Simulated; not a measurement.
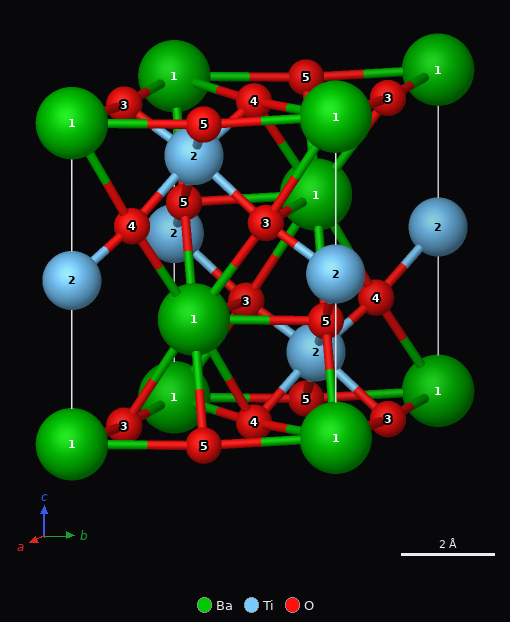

The structure as given in the input (ball-and-stick view of the cell 3 times as large as that of the calculation, set on its symmetry axes, seen slightly off an axis; atoms are numbered from 1 in the order of the input). An atom can appear more than once, as a periodic image.

# Run report: BaTiO$_{3}$, phonon calculation (part 1 of 2)

The run: phonon calculation of BaTiO$_{3}$ (R3m, 5 atoms in the cell). Method and program: DFT PBE+U, scalar-relativistic, plane waves, PAW, Ueff = 4 eV on Ti d, no spin polarisation.

The structure derives from an entry of the Crystallography Open Database. It belongs to a series of runs on one base structure; here: phonon dispersion, density of states and thermodynamics. Figures and captions count atoms from 1; the log counts them from 0 in places.

Input:
```yaml
crystal:
  lattice:
    - [2.8603720874, 1.6514365946, 2.3460535755]
    - [-2.8603720874, 1.6514365946, 2.3460535755]
    - [0.0, -3.3028731892, 2.3460535755]
  atoms:
    - { symbol: Ba, position: [0.0026800272, 0.0026800272, 0.0026800272] }
    - { symbol: Ti, position: [0.5127992511, 0.5127992511, 0.5127992511] }
    - { symbol: O, position: [0.4903227002, 0.4903227002, 0.9825753213] }
    - { symbol: O, position: [0.4903227002, 0.9825753213, 0.4903227002] }
    - { symbol: O, position: [0.9825753213, 0.4903227002, 0.4903227002] }
basis:
  ecutwfc: 420
kpoints:
  mp_grid: { grid: [6, 6, 6] }
hamiltonian:
  xc: pbe
  hubbard: { sites: [{ species: Ti, l: d, u_eff: 4.0 }] }
scf:
  occupations: { method: fixed }
output:
  eigenvalues: true
phonons:
  method: dfpt
  dielectric: true
  rigid_motions: translations
  eigenvectors: true
  qmesh: [3, 3, 3]
  temperatures: { t_max: 1000, t_step: 100 }
  qpath:
    path:
      - [[0.0, 0.0, 0.0], [0.5, 0.5, 0.5], [0.50299673, 0.49700327, 0.5]]
      - [[0.5, -0.49700327, 0.49700327], [0.5, 0.0, 0.0], [0.0, 0.0, 0.0], [0.49850163, -0.49850163, 0.0]]
      - [[0.50149837, 0.0, 0.49850163], [0.5, 0.0, 0.5], [0.0, 0.0, 0.0]]
    npoints: 8
```

Run on 4 threads of Arm Neoverse V2, 24 GiB of memory available, shared host.

Run as:
```bash
dft run input.yaml --threads 4 --pin off --max-ram 12288MiB --backend cpu --events-out ev --progress --plain --runs-dir out
```

What the program printed:
```
Warning: phonons: the dynamical matrix that this run interpolates holds no multipole term above the dipole-dipole one, and a site of this crystal is no centre of inversion, so its interpolated transverse optical and acoustic branches and sound speeds can stay off near Gamma, and the density of states and the thermodynamics with them. What a run solves at a wave vector of phonons.qpoints, Gamma apart, where the deck admits one, is free of this, and under fd what a larger phonons.supercell samples
Ba: projections on atomic orbitals take those of the free atom [Kr 4d10] 5s2 5p6 6s2, of charge +0.00 (hamiltonian.pseudopotentials.projection_atoms); the dataset's partial waves leave at most 9.7e-6 of an orbital's norm unspanned inside its sphere
Ti: projections on atomic orbitals take those of the free atom [Ne] 3s2 3p6 3d2 4s2, of charge +0.00 (hamiltonian.pseudopotentials.projection_atoms); the dataset's partial waves leave at most 4.1e-7 of an orbital's norm unspanned inside its sphere
O: projections on atomic orbitals take those of the free atom [He] 2s2 2p4, of charge +0.00 (hamiltonian.pseudopotentials.projection_atoms); the dataset's partial waves leave at most 1.9e-8 of an orbital's norm unspanned inside its sphere
Engine: dft, aarch64-unknown-linux-gnu
Pseudopotentials: kind: paw
Pseudopotential: Ba, paw, valence charge 10, recommended cutoff 420 eV (normal), Ba.paw
Pseudopotential: Ti, paw, valence charge 12, recommended cutoff 420 eV (normal), Ti.paw
Pseudopotential: O, paw, valence charge 6, recommended cutoff 420 eV (normal), O.paw
Functional definition: PBE
  parameter kappa = 0.804
  parameter beta = 0.06672455060314922
  exchange = pbe_x(kappa = kappa, mu = beta*pi^2/3)
  correlation = pbe_c(beta = beta)
Crystal: 5 atoms, lattice volume = 66.493 Å³
Basis set: ecut = 420 eV, 1309 PW (Γ), exchange–correlation on 60×60×60 points (8 copies of the dense FFT grid, shifted against one another)
Bands: 25, of which v1, the nominal top of the filled ones, is band 20 counted from 1 (19 counted from 0)
Symmetry: 6 space group operations
k-points: 112 of 216 (irreducible under 1 space group operation, time reversal used)
Non-local potential: Ba, projectors of the file, l = 0: 3, l = 1: 2, l = 2: 2, l = 3: 2
Non-local potential: Ti, projectors of the file, l = 0: 3, l = 1: 2, l = 2: 3, l = 3: 1
Non-local potential: O, projectors of the file, l = 0: 2, l = 1: 2, l = 2: 1
PAW form: soft (Blöchl's): semilocal exchange-correlation on the pseudo side does not see the compensation charge
PAW one-centre angular grid: Ba, 194 points (default); XC on 64 Gauss nodes
PAW one-centre angular grid: Ti, 590 points (default); XC on 64 Gauss nodes
PAW one-centre angular grid: O, 110 points (default); XC on 64 Gauss nodes
Initial density: superposition of atomic densities (chi_scale 0.1, normalization cell, long waves kept (reshape's long-wave potential 0.00 eV rms))
Initial wavefunctions: pseudopotential atomic-orbital guess
Functional: x = pbe(κ = 0.804, μ = 0.2195149727645171), c = pbe(β = 0.06672455060314922)
SCF iter   1: F=—  HF=-10156.830566 eV  |F-HF|=—  |Δ(HF+E_count)|=         —  Δρ=5.89e-2  dr2=3.33e0  ethr=3.10e-3  ⟨swp⟩=4.8  Hψ=12241  notcnv=0  defer=196
preconditioner: auto → Resta (q_TF=auto, 2.507 Å⁻¹)  ε∞=5.3  [insulator: Δε(μ)=3.669 eV  Ē_g=12.072 eV  n_scr=18 (ndim 8)  ℏωp=24.9 eV  f_vac=0.000  ε∞_Penn≈5.3]
SCF iter   2: F=—  HF=-10156.211436 eV  |F-HF|=—  |Δ(HF+E_count)|=   6.19e-1  Δρ=3.16e-2  dr2=6.23e-1  ethr=3.10e-3  ⟨swp⟩=3.0  Hψ=6610  notcnv=0  defer=201
SCF iter   3: F=—  HF=-10156.144704 eV  |F-HF|=—  |Δ(HF+E_count)|=   6.67e-2  Δρ=1.50e-2  dr2=1.95e-1  ethr=1.56e-3  ⟨swp⟩=2.3  Hψ=4221  notcnv=0  defer=201
SCF iter   4: F=—  HF=-10156.130620 eV  |F-HF|=—  |Δ(HF+E_count)|=   1.41e-2  Δρ=7.12e-3  dr2=3.12e-2  ethr=4.88e-4  ⟨swp⟩=3.1  Hψ=4727  notcnv=0  defer=299
SCF iter   5: F=—  HF=-10156.130896 eV  |F-HF|=—  |Δ(HF+E_count)|=   2.76e-4  Δρ=1.66e-3  dr2=1.69e-3  ethr=7.79e-5  ⟨swp⟩=2.8  Hψ=5430  notcnv=0  defer=252
SCF iter   6: F=—  HF=-10156.131630 eV  |F-HF|=—  |Δ(HF+E_count)|=   7.34e-4  Δρ=3.66e-4  dr2=7.89e-5  ethr=4.23e-6  ⟨swp⟩=2.2  Hψ=4468  notcnv=0  defer=334
SCF iter   7: F=—  HF=-10156.131693 eV  |F-HF|=—  |Δ(HF+E_count)|=   6.30e-5  Δρ=5.97e-5  dr2=1.85e-6  ethr=1.97e-7  ⟨swp⟩=2.1  Hψ=4762  notcnv=0  defer=199
SCF iter   8: F=—  HF=-10156.131695 eV  |F-HF|=—  |Δ(HF+E_count)|=   2.21e-6  Δρ=1.12e-5  dr2=1.24e-7  ethr=4.62e-9  ⟨swp⟩=2.0  Hψ=4600  notcnv=0  defer=130
SCF iter   9: F=—  HF=-10156.131696 eV  |F-HF|=—  |Δ(HF+E_count)|=   8.29e-8  Δρ=2.87e-6  dr2=5.61e-9  ethr=3.11e-10  ⟨swp⟩=2.1  Hψ=4538  notcnv=0  defer=130
SCF iter  10: F=—  HF=-10156.131696 eV  |F-HF|=—  |Δ(HF+E_count)|=   1.49e-9  Δρ=6.93e-7  dr2=2.63e-10  ethr=1.40e-11  ⟨swp⟩=2.0  Hψ=4456  notcnv=0  defer=130
SCF iter  11: F=-10156.131696 eV  HF=-10156.131696 eV  |F-HF|=7.28e-12  |Δ(HF+E_count)|=  4.73e-11  Δρ=1.86e-7  dr2=2.36e-11  ethr=1.00e-12  ⟨swp⟩=13.5  Hψ=20474  notcnv=0
SCF 1 converged in 11 iterations: F = -10156.131696 eV  dr2 = 2.36e-11
  greatest PAW one-centre occupation: 0.999 electrons in one spin orbital (limit 2), on the Ti atom at site 1 (counted from 0), in its partial waves of l = 0
NSCF: frozen V_eff on 6 k-points
NSCF: frozen V_eff on 32 k-points
NSCF: frozen V_eff on 32 k-points
DFPT response loops at q = (0, 0, 0) (fractional): preconditioner auto → none (the input reference at scf.mixing.eps_inf says where Resta's filter doesn't serve); β = 0.50; Anderson in place of MSR1; while a model of the screening serves, it and β = 1 on shorter waves in the place of filter and β
DFPT response loops at Γ: preconditioner auto → none (the input reference at scf.mixing.eps_inf says where Resta's filter doesn't serve); β = 0.50; Broyden in place of MSR1
── the response to a field inside a basis, on 6×6×6 k-points: an SCF that follows is theirs, and a resumed run solves both again ──
Bands: 21, of which v1, the nominal top of the filled ones, is band 20 counted from 1 (19 counted from 0)
k-points: 28 of 216 (time reversal used)
Initial density: handed on by an earlier stage of this run
Initial wavefunctions: pseudopotential atomic-orbital guess (no wavefunctions were taken with the density)
Eigensolver: Dense (28 Hₖ)
SCF iter   1: F=—  HF=-10156.126270 eV  |F-HF|=—  |Δ(HF+E_count)|=         —  Δρ=4.82e-4  dr2=2.89e-5  ethr=1.00e-1
preconditioner: auto → Resta (q_TF=auto, 2.507 Å⁻¹)  ε∞=6.6  [insulator: Δε(μ)=2.791 eV  Ē_g=10.933 eV  n_scr=18 (ndim 8)  ℏωp=25.8 eV  f_vac=0.000  ε∞_Penn≈6.6]
SCF iter   2: F=—  HF=-10156.126276 eV  |F-HF|=—  |Δ(HF+E_count)|=   6.16e-6  Δρ=2.25e-4  dr2=1.39e-5  ethr=7.22e-8
SCF iter   3: F=—  HF=-10156.126279 eV  |F-HF|=—  |Δ(HF+E_count)|=   2.34e-6  Δρ=1.19e-4  dr2=2.23e-6  ethr=3.48e-8
SCF iter   4: F=—  HF=-10156.126279 eV  |F-HF|=—  |Δ(HF+E_count)|=   8.53e-7  Δρ=1.74e-5  dr2=1.06e-7  ethr=5.58e-9
SCF iter   5: F=-10156.126279 eV  HF=-10156.126279 eV  |F-HF|=8.86e-9  |Δ(HF+E_count)|=   2.01e-8  Δρ=3.71e-6  dr2=1.62e-8  ethr=2.65e-10
SCF 1 converged in 5 iterations: F = -10156.126279 eV  dr2 = 1.62e-8
DFPT response loops at Γ: mixed as the last ones told, above
NSCF: frozen V_eff on 32 k-points
NSCF: frozen V_eff on 252 k-points
DFPT response loops at q = (0, 0, 0.3333333333333333) (fractional): preconditioner auto → Resta (q_TF=auto, 2.507 Å⁻¹)  ε∞=4.8 (no band partly filled); β = 1.00, the filter's whole step (`scf.mixing.beta` (0.50) is not read by the response loops at its default; to damp them type it under 1.00, their step now; it binds the ground state too); Anderson in place of MSR1; while a model of the screening serves, it and β = 1 on shorter waves in the place of filter and β
NSCF: frozen V_eff on 252 k-points
DFPT response loops at q = (0, 0.3333333333333333, 0.3333333333333333) (fractional): mixed as the last ones told, above
NSCF: frozen V_eff on 228 k-points
DFPT response loops at q = (0, 0.3333333333333333, -0.33333333333333337) (fractional): mixed as the last ones told, above
NSCF: frozen V_eff on 112 k-points
DFPT response loops at q = (0.3333333333333333, 0.3333333333333333, 0.3333333333333333) (fractional): mixed as the last ones told, above
NSCF: frozen V_eff on 252 k-points
DFPT response loops at q = (0.3333333333333333, 0.3333333333333333, -0.33333333333333337) (fractional): mixed as the last ones told, above
SCF converged after 11 iterations
Free energy (F): -10156.131696 eV
Harris-Foulkes:  -10156.131696 eV  (|F-HF|=7.28e-12)
Internal energy: -10156.131696 eV  (E = F + TS)
E sigma→0 (E₀):  -10156.131696 eV
Fermi energy:    9.930433 eV
--- Per-component energies (eV) ---
  E_band       = -162.449956
  E_kinetic    = 967.719319
  E_local      = -2151.029314  (includes V_loc(G=0)·N_el)
  E_nonlocal   = 202.148768
  E_hartree    = 834.788468
  E_xc         = -491.097983
  E_vxc        = -545.574250  (∫ρ·V_xc dr)
  E_hubbard    = 3.374710  (on-site DFT+U / exact-exchange correction)
  E_vhub       = 2.354423  (the Hubbard potential's part of the band-sum identity)
  E_paw        = -6743.676727  (= ΣΔE_a)
  E_vpaw       = -307.653205  (= ΣTr[D̂ρ^β])
  E_aug_tail   = 0.007419  (compensation charges beyond the density's cutoff)
  E_ewald      = -2778.366356
  E_smearing   = -0.000000  (= −TS)
  E_closure    = 0.000000  (closes the sum)
  Σ components = -10156.131696   (vs F -10156.131696, Δ=0.00e0)
--- Band table (eV; the first three rows and the last of 112) ---
  k-point 0: bands = ["-47.6032", "-23.7949", "-23.7838", "-23.7838", "-14.8466", "-6.8461", "-6.0697", "-6.0697", "-0.0306", "-0.0301", "-0.0301", "7.5888", "7.5888", "7.5909", "8.7067", "8.7067", "8.8845", "9.4882", "9.5427", "9.5427", "12.5759", "12.5759", "12.6896", "13.9204", "13.9204"]
  k-point 1: bands = ["-47.6030", "-23.7998", "-23.7878", "-23.7835", "-14.8222", "-6.8533", "-6.0699", "-6.0632", "0.0085", "0.0095", "0.0589", "7.1739", "7.5296", "7.5401", "8.4782", "8.4982", "8.7262", "9.0409", "9.4210", "9.4664", "12.6119", "12.8718", "12.9014", "13.9279", "14.5230"]
  k-point 2: bands = ["-47.6024", "-23.8163", "-23.7890", "-23.7827", "-14.7726", "-6.9252", "-6.0501", "-6.0016", "0.0883", "0.0926", "0.2338", "6.4180", "7.3475", "7.3607", "8.1491", "8.1735", "8.4401", "8.5286", "9.1681", "9.1902", "12.6680", "13.4424", "13.5062", "13.9344", "15.2778"]
  k-point 111: bands = ["-47.6013", "-23.8277", "-23.8169", "-23.8169", "-14.6234", "-6.0019", "-5.9906", "-5.9906", "-0.6266", "-0.6266", "-0.6189", "5.4745", "6.3542", "6.3542", "7.7214", "7.7214", "7.7478", "9.9128", "9.9128", "9.9304", "14.1933", "14.2927", "14.2927", "16.3616", "16.3616"]
Occupation matrices written to [file]
```

Timing: the PBE+U phonon run behind this took 6.7 min (wall time) on 4 threads of Arm Neoverse V2. The machine was shared, so the time is rough. The program was a development build.
